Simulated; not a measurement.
Input file:

```
crystal:
  lattice:
    - [1.702383107, 0.9828713451, 8.3684347693]
    - [-1.702383107, 0.9828713451, 8.3684347693]
    - [0.0, -1.9657426901, 8.3684347693]
  atoms:
    - { symbol: In, position: [0.22198776, 0.22198776, 0.22198776] }
    - { symbol: In, position: [0.77801224, 0.77801224, 0.77801224] }
    - { symbol: In, position: [0.0, 0.0, 0.0] }
hamiltonian:
  xc: pbe
  pseudopotentials: { kind: paw }
kpoints:
  mp_grid: { grid: [9, 9, 9] }
scf:
  occupations: { method: fermi_dirac, width: 0.05 }
output:
  forces: true
  stress: true
  eigenvalues: true
  write_density: true
  write_potential: true
  elf: true
  volumetric_format: npy
```

Run with:

```sh
dft run input.yaml --threads 2 --pin off --max-ram 5120MiB --backend cpu --events-out ev --progress --plain --runs-dir out
```

Below, planes, directions and counts refer to the conventional cell (a = 3.40 Å, b = 3.40 Å, c = 25.11 Å, α = 90.00°, β = 90.00°, γ = 120.00°).

Space group R-3m; a structure from a database of computed crystals, not necessarily the ambient phase.

The calculation used an electronic-structure code, Kohn-Sham DFT of a periodic cell, PBE, built-in PAW.

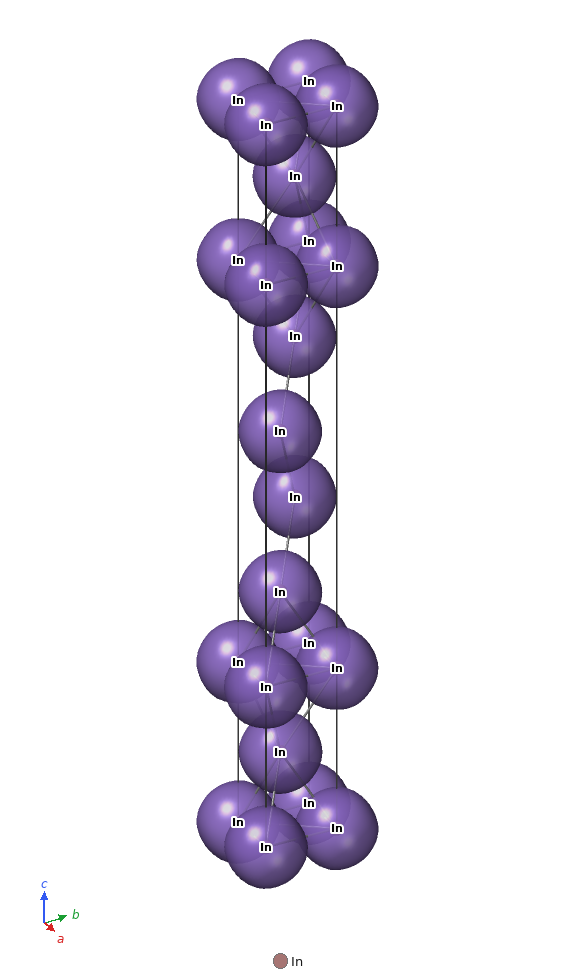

In. Isosurface of the valence electron density at 0.15 e/Å³ (purple), seen slightly off an axis. Sticks mark near contacts.

In a PAW calculation such maps are meaningful between the atoms, not at the nuclei.

> How is the density connected at this value?

At this value the density breaks into separate islands; it holds about 85 % of the electrons treated as valence (semicore included). It bridges none of the near contacts. It is pinched off along the shortest In–In (3.40 Å) contacts. On the grid the lowest density along these lines, outside the cores, is 0.12 e/Å³ (In–In, 3.40 Å).

> Metal or insulator at this level of theory?

It has no gap at the Fermi level in this calculation.

Time and hardware: the PBE single point behind this (3 atoms in its input) took 4.3 s of wall time on 2 threads of AMD EPYC 7B13 (Zen 3), with a peak memory of 0.49 GiB. The host was shared with other jobs. The program was a development build.
